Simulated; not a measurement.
Run report: ZrO$_{2}$, field-gradient calculation (part 1 of 2)

ZrO$_{2}$ (P2₁/c, 12 atoms in the cell), computed with DFT, r2SCAN, plane-wave PAW, default files, scalar-relativistic, no spin polarisation.

The structure derives from a Materials Project entry. It belongs to a series of runs on one base structure; here: functional r2SCAN.

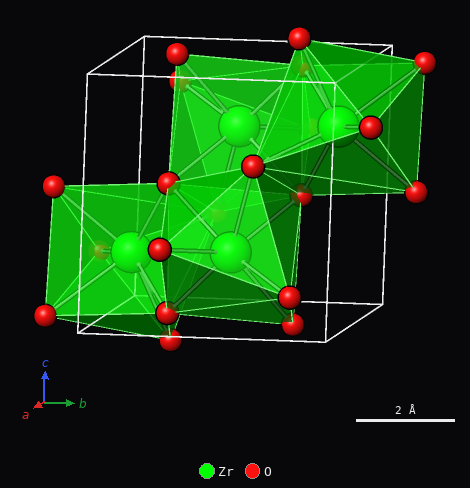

Figure 1. The structure (polyhedral view of the cell of the calculation, seen slightly off an axis; polyhedra are completed across the faces of the cell).

Input file
```yaml
crystal:
  lattice:
    - [5.1539878368, 0.0, 0.0]
    - [0.0, 5.22810872, 0.0]
    - [-0.8738660202, 0.0, 5.2575678148]
  atoms:
    - { symbol: Zr, position: [0.72369083, 0.95785343, 0.79040241] }
    - { symbol: Zr, position: [0.72369083, 0.54214657, 0.29040241] }
    - { symbol: Zr, position: [0.27630917, 0.45785343, 0.70959759] }
    - { symbol: Zr, position: [0.27630917, 0.04214657, 0.20959759] }
    - { symbol: O, position: [0.0692086, 0.16628806, 0.84382813] }
    - { symbol: O, position: [0.0692086, 0.33371194, 0.34382813] }
    - { symbol: O, position: [0.55069697, 0.25742044, 0.02139567] }
    - { symbol: O, position: [0.44930303, 0.75742044, 0.47860433] }
    - { symbol: O, position: [0.55069697, 0.24257956, 0.52139567] }
    - { symbol: O, position: [0.44930303, 0.74257956, 0.97860433] }
    - { symbol: O, position: [0.9307914, 0.66628806, 0.65617187] }
    - { symbol: O, position: [0.9307914, 0.83371194, 0.15617187] }
kpoints:
  mp_grid: { grid: [5, 5, 5] }
scf:
  occupations: { method: fermi_dirac, width: 0.01 }
hamiltonian:
  xc: r2scan
  pseudopotentials: { kind: paw }
output:
  forces: true
  stress: true
  populations: true
  efg:
    quadrupole_moments_barn: { Zr: -0.176, O: -0.02558 }
    contact_densities: true
  write_density: true
  write_potential: true
  elf: true
  volumetric_format: npy
```

Hardware: 1 thread of Arm Neoverse V2, 24 GiB of memory available, shared host.

Command:
```bash
dft run input.yaml --threads 1 --pin off --max-ram 3072MiB --backend cpu --events-out ev --progress --plain --runs-dir out
```

Log
```
Zr: output.efg is read without spin–orbit coupling, which moves field gradients at and beside such atoms by some per cent and up to a factor of two; PAW files take it under magnetization.noncollinear and magnetization.spin_orbit
Engine: dft, aarch64-unknown-linux-gnu
Pseudopotentials: kind: paw
Pseudopotential: Zr, paw, valence charge 12, recommended cutoff 500 eV (meta_gga), Zr.paw
Pseudopotential: O, paw, valence charge 6, recommended cutoff 500 eV (meta_gga), O.paw
Functional definition: r2SCAN
  parameter k0 = 0.174
  parameter k1 = 0.065
  parameter a1 = 4.9479
  exchange = r2scan_x(k0 = k0, k1 = k1, a1 = a1)
  correlation = r2scan_c
Crystal: 12 atoms, lattice volume = 141.668 Å³
Basis set: ecut = 500 eV, 3631 PW (Γ), exchange–correlation on 160×160×160 points (64 copies of the dense FFT grid, shifted against one another)
Bands: 60, of which v1, the nominal top of the filled ones, is band 48 counted from 1 (47 counted from 0)
Symmetry: 4 space group operations
Space group: P21/c (ITA 14), of the structure as read, at distance tolerance 5.2e-5 Å
k-points: 39 of 125
Non-local potential: Zr, projectors of the file, l = 0: 3, l = 1: 2, l = 2: 2, l = 3: 2
Non-local potential: O, projectors of the file, l = 0: 2, l = 1: 2, l = 2: 1
PAW form: soft (Blöchl's): semilocal exchange-correlation on the pseudo side does not see the compensation charge
PAW frozen core: Zr, regenerated for the run's functional (the file was generated under x = pbe(κ = 0.804, μ = 0.2195149727645171), c = pbe(β = 0.06672455060314922))
PAW frozen core: O, regenerated for the run's functional (the file was generated under x = pbe(κ = 0.804, μ = 0.2195149727645171), c = pbe(β = 0.06672455060314922))
PAW one-centre angular grid: Zr, 590 points (default); XC on 160 Gauss nodes
PAW one-centre angular grid: O, 302 points (default); XC on 160 Gauss nodes
Initial density: superposition of atomic densities (neutral atoms: chi_scale 0, normalization atom), corrected by the library's trained network
Initial wavefunctions: pseudopotential atomic-orbital guess
Functional: x = r2scan, c = r2scan; τ floored in thin density (d = 2e-4 eV/Å³)
SCF iter   1: F=—  HF=-21352.689097 eV  |F-HF|=—  |Δ(HF+E_count)|=         —  Δρ=1.40e-2  dr2=3.36e-1  dr2_τ=7.27e-1  ethr=1.77e-3  ⟨swp⟩=5.8  Hψ=8116  notcnv=0  defer=35
preconditioner: auto → Resta (q_TF=auto, 2.557 Å⁻¹)  ε∞=3.7  [insulator: Δε(μ)=4.482 eV  Ē_g=17.788 eV  σ=0.010 eV  W_gap=1.00  n_scr=34 (ndim 8)  ℏωp=29.3 eV  f_vac=0.028  D(μ)=0.00/eV (n_scr^D=0)  ε∞_Penn≈3.7]
SCF iter   2: F=—  HF=-21352.911685 eV  |F-HF|=—  |Δ(HF+E_count)|=   2.23e-1  Δρ=6.52e-3  dr2=2.59e-2  dr2_τ=1.29e-2  ethr=3.50e-4  ⟨swp⟩=2.1  Hψ=4151  notcnv=0  defer=241
SCF iter   3: F=—  HF=-21352.910993 eV  |F-HF|=—  |Δ(HF+E_count)|=   6.91e-4  Δρ=2.72e-3  dr2=5.52e-3  dr2_τ=7.47e-4  ethr=2.70e-5  ⟨swp⟩=2.7  Hψ=4175  notcnv=0  defer=241
SCF iter   4: F=—  HF=-21352.911145 eV  |F-HF|=—  |Δ(HF+E_count)|=   1.51e-4  Δρ=5.09e-4  dr2=2.23e-4  dr2_τ=4.68e-5  ethr=5.75e-6  ⟨swp⟩=2.5  Hψ=4062  notcnv=0  defer=241
SCF iter   5: F=—  HF=-21352.911184 eV  |F-HF|=—  |Δ(HF+E_count)|=   3.98e-5  Δρ=2.20e-4  dr2=5.80e-5  dr2_τ=1.04e-5  ethr=2.33e-7  ⟨swp⟩=2.0  Hψ=3489  notcnv=0  defer=241
SCF iter   6: F=—  HF=-21352.911185 eV  |F-HF|=—  |Δ(HF+E_count)|=   3.75e-7  Δρ=5.25e-5  dr2=3.51e-6  dr2_τ=3.12e-7  ethr=6.04e-8  ⟨swp⟩=2.0  Hψ=3056  notcnv=0  defer=241
SCF iter   7: F=—  HF=-21352.911186 eV  |F-HF|=—  |Δ(HF+E_count)|=   6.72e-7  Δρ=2.89e-5  dr2=1.21e-6  dr2_τ=7.43e-8  ethr=3.66e-9  ⟨swp⟩=2.1  Hψ=3724  notcnv=0  defer=241
SCF iter   8: F=-21352.911185 eV  HF=-21352.911185 eV  |F-HF|=8.84e-9  |Δ(HF+E_count)|=   2.00e-7  Δρ=4.13e-6  dr2=2.11e-8  dr2_τ=1.75e-9  ethr=1.04e-10  ⟨swp⟩=14.0  Hψ=17383  notcnv=0
SCF 1 converged in 8 iterations: F = -21352.911185 eV  dr2 = 2.11e-8
  greatest PAW one-centre occupation: 0.990 electrons in one spin orbital (limit 2), on the Zr atom at site 3 (counted from 0), in its partial waves of l = 1
```

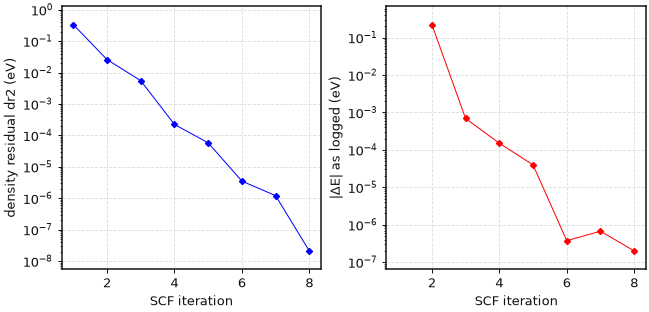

Figure 2. Convergence of the self-consistent field: density residual dr2 and size of the energy change against the SCF iteration. The residual falls at every step.

```
SCF converged after 8 iterations
Free energy (F): -21352.911185 eV
Harris-Foulkes:  -21352.911185 eV  (|F-HF|=8.84e-9)
Internal energy: -21352.911185 eV  (E = F + TS)
E sigma→0 (E₀):  -21352.911185 eV
Fermi energy:    12.155398 eV
--- Per-component energies (eV) ---
  E_band       = -452.298458
  E_kinetic    = 2754.699325
  E_local      = -5098.760828  (includes V_loc(G=0)·N_el)
  E_nonlocal   = 678.137460
  E_hartree    = 1712.466766
  E_xc         = -1221.038232
  E_vxc        = -1704.120394  (∫ρ·V_xc dr)
  E_paw        = -13158.258633  (= ΣΔE_a)
  E_vpaw       = -611.181131  (= ΣTr[D̂ρ^β])
  E_aug_tail   = 0.008232  (compensation charges beyond the density's cutoff)
  E_vtau       = 103.977737  (kinetic-family band-sum trace: ∫τ·v_τ [+ j·A + Jᵃ·Aᵃ] dr)
  E_ewald      = -7019.250783
  E_core_change = -0.914494  (= ΣΔE_core)
  E_smearing   = -0.000000  (= −TS)
  E_closure    = -0.000000  (closes the sum)
  Σ components = -21352.911185   (vs F -21352.911185, Δ=0.00e0)
--- Forces (eV/Å), atoms counted from 1 ---
  atom   1  Zr     0.01859700    -0.00093290     0.00561595
  atom   2  Zr     0.01859700     0.00093290     0.00561595
  atom   3  Zr    -0.01859700    -0.00093290    -0.00561595
  atom   4  Zr    -0.01859700     0.00093290    -0.00561595
  atom   5  O      0.00348809    -0.00157104     0.00432032
  atom   6  O      0.00348809     0.00157104     0.00432032
  atom   7  O     -0.01335082    -0.00092601     0.01355302
  atom   8  O      0.01335082    -0.00092601    -0.01355302
  atom   9  O     -0.01335082     0.00092601     0.01355302
  atom  10  O      0.01335082     0.00092601    -0.01355302
  atom  11  O     -0.00348809    -0.00157104    -0.00432032
  atom  12  O     -0.00348809     0.00157104    -0.00432032
  max |Σ_I F_I| component: 7.37e-18 eV/Å
--- Stress (GPa, compression-positive) ---
       -0.154528       0.000000       0.023494
        0.000000      -0.142255       0.000000
        0.023496       0.000000      -0.119898
  P = ⅓ Tr σ = -0.1389 GPa (-1.389 kbar)
--- PAW observables at the nuclei: V_zz in 10²¹ V/m², potentials from the cell's mean, atoms counted from 1 ---
  atom   1  Zr V_zz =    +5.527280   η = 0.0627   by run symmetry: allowed   C_q = -23.5222 MHz
            electrostatic potential = -5924.493162 V   contact ρ = 490169.025172 e/Å³
  atom   2  Zr V_zz =    +5.527280   η = 0.0627   by run symmetry: allowed   C_q = -23.5222 MHz
            electrostatic potential = -5924.493162 V   contact ρ = 490169.025172 e/Å³
  atom   3  Zr V_zz =    +5.527280   η = 0.0627   by run symmetry: allowed   C_q = -23.5222 MHz
            electrostatic potential = -5924.493162 V   contact ρ = 490169.025172 e/Å³
  atom   4  Zr V_zz =    +5.527280   η = 0.0627   by run symmetry: allowed   C_q = -23.5222 MHz
            electrostatic potential = -5924.493162 V   contact ρ = 490169.025172 e/Å³
  atom   5  O  V_zz =    +1.085899   η = 0.6781   by run symmetry: allowed   C_q = -0.6717 MHz
            electrostatic potential = -627.827327 V   contact ρ = 2151.704768 e/Å³
  atom   6  O  V_zz =    +1.085899   η = 0.6781   by run symmetry: allowed   C_q = -0.6717 MHz
            electrostatic potential = -627.827327 V   contact ρ = 2151.704768 e/Å³
  atom   7  O  V_zz =    +1.148263   η = 0.7352   by run symmetry: allowed   C_q = -0.7102 MHz
            electrostatic potential = -627.356113 V   contact ρ = 2151.377188 e/Å³
  atom   8  O  V_zz =    +1.148263   η = 0.7352   by run symmetry: allowed   C_q = -0.7102 MHz
            electrostatic potential = -627.356113 V   contact ρ = 2151.377188 e/Å³
  atom   9  O  V_zz =    +1.148263   η = 0.7352   by run symmetry: allowed   C_q = -0.7102 MHz
            electrostatic potential = -627.356113 V   contact ρ = 2151.377188 e/Å³
  atom  10  O  V_zz =    +1.148263   η = 0.7352   by run symmetry: allowed   C_q = -0.7102 MHz
            electrostatic potential = -627.356113 V   contact ρ = 2151.377188 e/Å³
  atom  11  O  V_zz =    +1.085899   η = 0.6781   by run symmetry: allowed   C_q = -0.6717 MHz
            electrostatic potential = -627.827327 V   contact ρ = 2151.704768 e/Å³
  atom  12  O  V_zz =    +1.085899   η = 0.6781   by run symmetry: allowed   C_q = -0.6717 MHz
            electrostatic potential = -627.827327 V   contact ρ = 2151.704768 e/Å³
--- Band table (eV; the first three rows and the last of 39) ---
  k-point 0: bands = ["-38.9531", "-38.8895", "-38.8822", "-38.8810", "-16.9141", "-16.8521", "-16.8425", "-16.4936", "-16.3904", "-16.3225", "-16.2636", "-16.2318", "-16.1897", "-16.1693", "-16.1199", "-16.0421", "-8.4905", "-7.5459", "-7.3700", "-7.2712", "-6.7303", "-6.6240", "-6.4050", "-6.2877", "5.0676", "5.0716", "5.5033", "5.6404", "5.6766", "6.0281", "6.8025", "6.9408", "7.2443", "7.4233", "7.5281", "7.5880", "8.1858", "8.2430", "8.2814", "8.3036", "8.4646", "8.9009", "8.9516", "9.2622", "9.4497", "9.5609", "9.8784", "10.0765", "14.5921", "14.9690", "15.2361", "15.5236", "15.5703", "15.9923", "16.1510", "16.4017", "16.4652", "16.9998", "17.1541", "17.1819"]
  k-point 1: bands = ["-38.9468", "-38.8946", "-38.8823", "-38.8821", "-16.8766", "-16.8128", "-16.7814", "-16.5325", "-16.4544", "-16.2917", "-16.2615", "-16.2572", "-16.1953", "-16.1638", "-16.1287", "-16.1061", "-8.3308", "-7.5015", "-7.3607", "-7.2396", "-6.7731", "-6.6924", "-6.4924", "-6.3316", "5.1601", "5.2565", "5.5867", "5.7468", "5.9116", "6.1624", "6.6846", "6.9229", "7.0727", "7.3418", "7.5217", "7.7129", "7.8527", "8.1081", "8.1872", "8.4370", "8.5259", "8.7058", "8.8777", "9.2311", "9.3946", "9.5188", "9.7597", "9.9295", "14.6361", "14.9773", "15.0370", "15.4552", "15.8282", "15.9926", "16.3241", "16.3689", "16.6140", "16.7686", "17.2018", "17.5740"]
```

Time and hardware: the run behind this (12 atoms in its input) needed 70 s of wall time on one thread of Arm Neoverse V2. The machine was shared, and the program was a development build.
